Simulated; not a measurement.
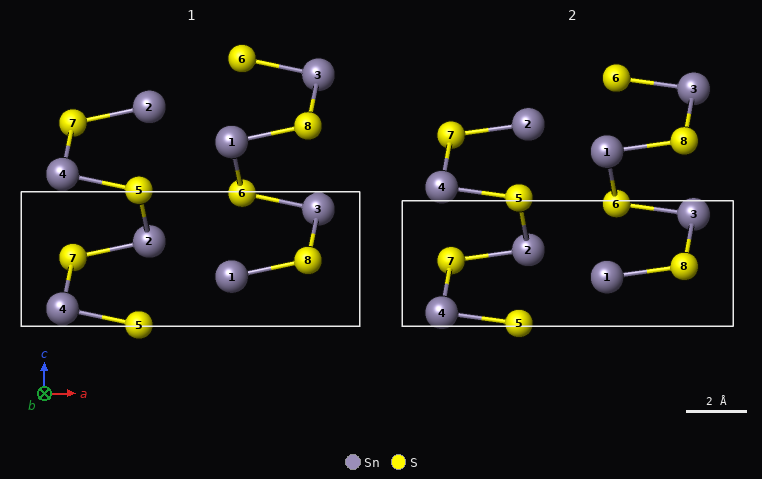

Two geometries of crystalline SnS (built on the database structure type), drawn at one scale. One is the start of a relaxation, the other its converged end. The picture is a ball-and-stick view of the cell of the calculation, repeated 1 × 1 × 2 with one cell outlined, seen along the b axis.

All numbers below come from an electronic-structure code, DFT, PBEsol, plane waves, PAW. Settings: plane-wave cutoff 420 eV; k-point mesh 2 × 6 × 6; occupations fermi dirac; smearing width 0.03 eV; no spin polarisation; cell and atoms relaxed; force threshold 0.01 eV/Å; at most 120 steps.

Which one is relaxed?

Answer. Structure 2 is the relaxed one. The energy falls by 0.141 eV per cell of the calculation in 6 accepted moves (7 points after the start). Largest force component: 0.069 eV/Å at the start, 0.0065 eV/Å at the end. The pressure goes from −1.58 to 0.00 GPa. At 1 point the geometry stayed and the basis and grid were re-selected for the new cell (energy shift of 2.4 meV per cell of the calculation at most each time). The largest moves relative to the cell, 0.098 Å, are those of Sn1, Sn2, Sn3 and Sn4. Sn3 goes roughly along +c. By element the largest moves are Sn 0.098 Å, S 0.077 Å. Cell: a 11.392 → 11.138 Å (−2.2 %), b 3.957 → 3.989 Å (+0.8 %), c 4.533 → 4.228 Å (−6.7 %). Volume −8.1 %. Some distances before and after: Sn1–S6 2.647 → 2.673 Å. Among the angles between lasting bonds that change: Sn1–S8–Sn3 105.3° → 102.0°. The space group stays Pnma (No. 62). Cost: 48 s on 2 threads of AMD EPYC 7R13 Processor (Zen 3), with other jobs on the host, peak memory 0.84 GiB.
